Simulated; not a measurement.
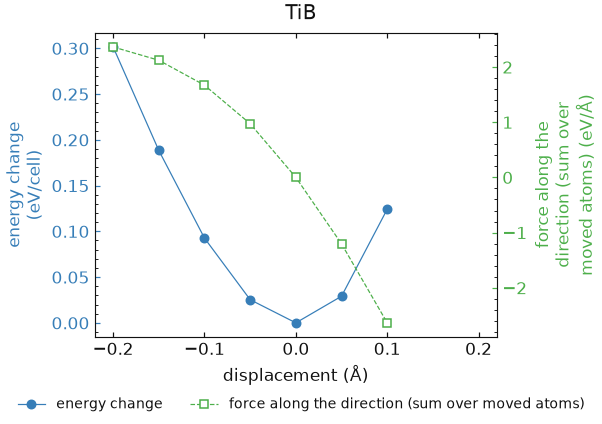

The picture above shows the energy change and force along the direction (sum over moved atoms) against displacement for TiB, space group F-43m (No. 216).

The given structure:
```yaml
crystal:
  lattice:
    - [0.00000, 2.10100, 2.10100]
    - [2.10100, 0.00000, 2.10100]
    - [2.10100, 2.10100, 0.00000]
  atoms:
    - { symbol: Ti, position: [0.75000, 0.75000, 0.75000] }
    - { symbol: B, position: [0.00000, 0.00000, 0.00000] }
```

Computed with an electronic-structure code: all atoms of one element of a crystal moved along a line, all else fixed, by plane-wave density functional theory with PAW datasets, free energies less that of the undisturbed cell; scalar-relativistic. Level: r2SCAN, no spin polarisation.

wave cutoff 500 eV; k mesh 20×20×20; occupations Gaussian; smearing width 0.15 eV; k shift (0, 0, 0) (mesh steps); start as given; moved element Ti; direction (0.5774, −0.5774, −0.5774) (Cartesian unit vector).

The points at displacement 0.150 Å, 0.175 Å and 0.200 Å are left out of the plot. What values does the calculation give there?

```tsv
displacement (Å)	energy change (eV/cell)	force along the direction (sum over moved atoms) (eV/Å)
0.150	0.2964	-4.29
0.175	0.4150	-5.21
0.200	0.5573	-6.19
```

Limits of the calculation: atoms far too close at some points of the scan; reference crystal is not relaxed.

Timing: 10 of the runs behind this (r2SCAN single point; inputs of 2 atoms) took 20 to 43 s of wall time each (median 39 s), on one thread of Arm Neoverse V1. Launch command: `dft run input.yaml --threads 1 --pin off --max-ram 2560MiB --backend cpu --events-out ev --progress --plain --runs-dir out`. The hosts were shared, so the times are rough. The program was a development build.
